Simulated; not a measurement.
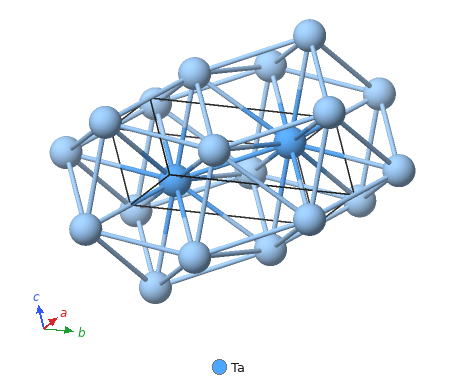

Ball-and-stick drawing of the structure, looking from a general direction. The frame is the conventional unit cell; atoms at its boundary are shown with their periodic copies. Atoms outside the box are added where they are bonded to one inside, in fainter colours.

The bonds drawn are Ta–Ta up to 3.25 Å (cut-off distances).

How many atoms are there in one cell?

2 (tantalum), counting shared atoms by their share.

Which Bravais lattice does it have?

Primitive monoclinic.

Give the space group.

P2_1/m (No. 11), with Ta on 2e.

List the coordination numbers by element.

Numbers of bonded neighbours, as drawn: Ta 12.

The structure comes from a structure listed in the Materials Project. The cell was then strained or its atoms displaced on purpose. It was run through an electronic-structure code as a DFT input.

At this level of theory the run's own cell isn't at rest (stretched, at -7 GPa), so its distances can differ from those at equilibrium, the more so the softer the solid.

The PBEsol single point behind this (2 atoms in its input) took 21 s on one thread of Intel Xeon at 2.7 GHz, with a peak memory of 0.76 GiB. Launch command: `dft run input.yaml --threads 1 --pin off --max-ram 2560MiB --backend cpu --events-out ev --progress --plain --runs-dir out`. The host was shared, and the program was a development build.
